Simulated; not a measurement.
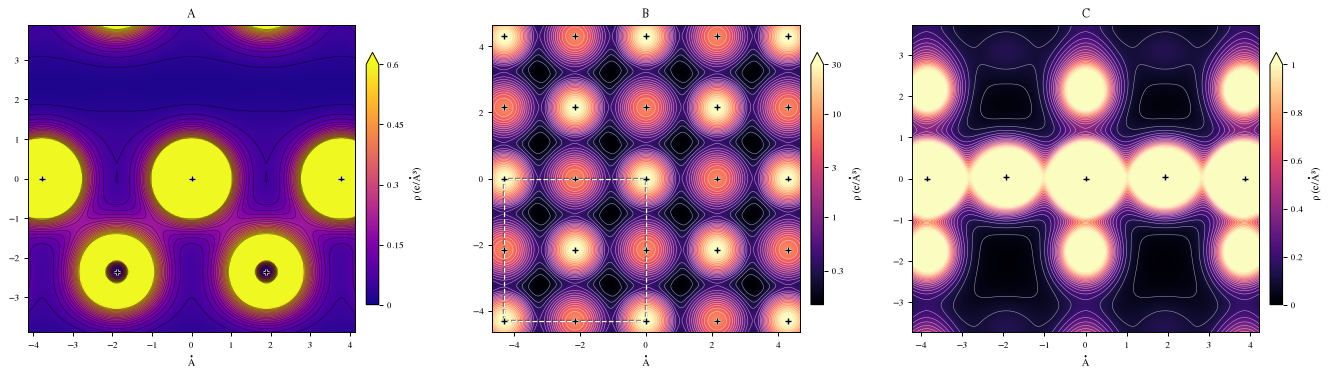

The valence charge density (pseudo) of 3 systems, each on a plane through atoms (crosses mark nuclei in the plane).

The calculation used an electronic-structure code, Kohn-Sham DFT of a periodic cell, PBE, built-in PAW.

System 1: PbS, the (110) plane of the conventional cell. Space group P-6m2; a cell that goes back to a database of computed crystals (as listed there, or changed since), not necessarily the ambient phase.

```
Pb S
1.0
     4.08970    0.00000    0.00000
    -2.04485    3.54178    0.00000
     0.00000    0.00000    3.78817
Pb S
1 1
Direct
  0.00000 0.00000 0.00000
  0.66667 0.33333 0.50000
```

System 2: Ta2O5, the (100) plane of the conventional cell. Space group P2/m; a cell that goes back to a database of computed crystals (as listed there, or changed since), not necessarily the ambient phase; computed pressure about 4 GPa in this cell.

```xyz
7
Lattice="3.8414 0.0000 0.0000 0.0000 3.8627 0.0000 -1.8189 0.0000 6.5290" Properties=species:S:1:pos:R:3 pbc="T T T"
Ta    0.9667    0.0000    1.3625
Ta    1.0558    0.0000    5.1664
O     1.0112    0.0000    3.2645
O     2.8771    0.0000    0.8447
O    -0.8547    0.0000    5.6842
O     0.9311    1.9314    1.3167
O     1.0914    1.9314    5.2123
```

System 3: FeO, the (100) plane of the conventional cell. Space group Fm-3m; spin-polarised.

```yaml
crystal:
  lattice:
    - [4.31080, 0.00000, 0.00000]
    - [0.00000, 4.31080, 0.00000]
    - [0.00000, 0.00000, 4.31080]
  atoms:
    - { symbol: Fe, position: [0.00000, 0.00000, 0.00000] }
    - { symbol: Fe, position: [0.50000, 0.50000, 0.00000] }
    - { symbol: Fe, position: [0.50000, 0.00000, 0.50000] }
    - { symbol: Fe, position: [0.00000, 0.50000, 0.50000] }
    - { symbol: O, position: [0.50000, 0.00000, 0.00000] }
    - { symbol: O, position: [0.00000, 0.50000, 0.00000] }
    - { symbol: O, position: [0.00000, 0.00000, 0.50000] }
    - { symbol: O, position: [0.50000, 0.50000, 0.50000] }
```

Q: Which map belongs to which system?

A: Panel A is system 1, PbS: the plane holds Pb and S. Pb–S (3.03 Å): ρ is about 0.2 e/Å³ halfway. Panel B is system 3, FeO: the plane holds Fe and O. Fe–O (2.16 Å): the density is about 0.4 e/Å³ at the midpoint. Panel C is system 2, Ta2O5: the plane holds Ta and O. Ta–O (1.93 Å): the density is about 1 e/Å³ at the midpoint.

Cost: 3 timed runs behind this (inputs of 2 to 7 atoms) needed 2.1 to 4.8 s of wall time each, on 2 to 4 threads of Arm Neoverse V1 or Arm Neoverse V2. Launch command of the longest: `dft run input.yaml --threads 4 --pin off --max-ram 11264MiB --backend cpu --events-out ev --progress --plain --runs-dir out`. The hosts were shared with other jobs. The program was a development build.
